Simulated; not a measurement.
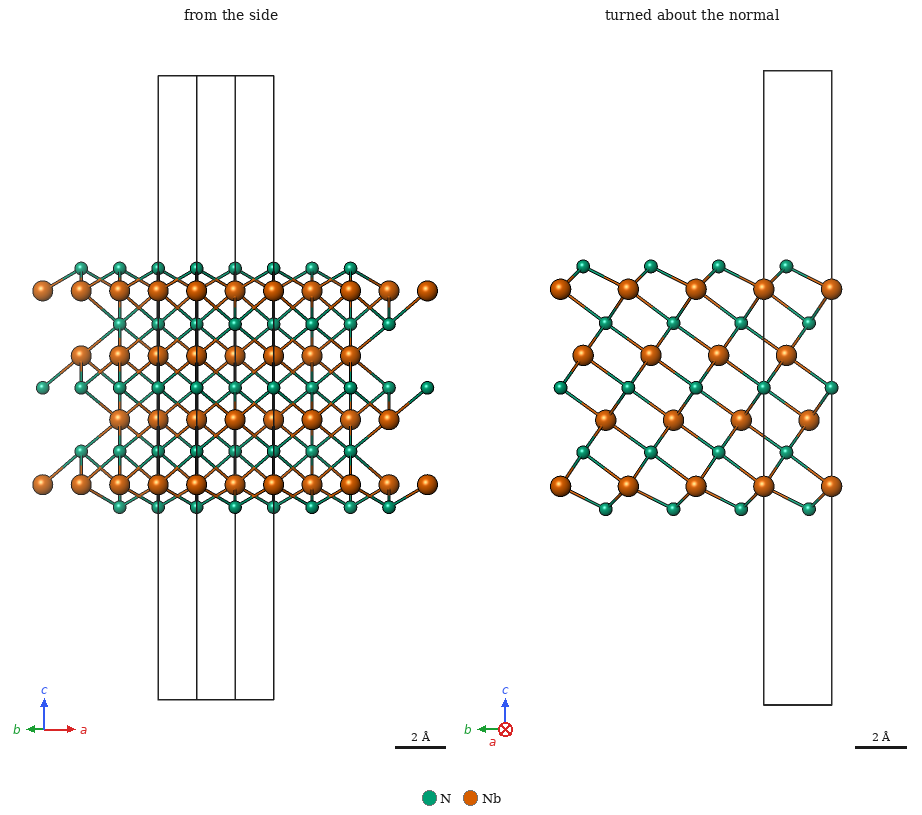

A ball-and-stick picture of a periodic slab, seen from the side and turned about the normal. The surface normal points up in side views; the box is the simulation cell. 3×4 cells are drawn in the plane, with atoms at the edges repeated.

The cell holds 4 Nb, 5 N. The slab was cut from bulk NbN (Fm-3m).

Q: Which atoms form the outer planes?

A: The top face ends in N, the bottom face in N. The two faces are alike.

Q: Estimate the thickness.

A: About 10 Å from the lowest to the highest atom, with about 16 Å of vacuum to the next image.

Q: Count the planes and say what each contains, starting at the top.

A: Nine planes: N / Nb / N / Nb / N / Nb / N / Nb / N.

Q: Give the Miller indices of the face.

A: (1 1 1).

Its origin is a structure as deposited in the Crystallography Open Database, from which, or from its relaxed cell, a slab was cut. The atoms were relaxed in a fixed cell with DFT PBEsol, scalar-relativistic, plane waves, PAW.

Cost: the PBEsol relaxation behind this (9 atoms in its input) took 46 s on one thread (processor not recorded). Launch command: `dft run input.yaml --threads 1 --pin off --max-ram 3072MiB --backend cpu --events-out ev --progress --plain --runs-dir out`. The program was a development build.
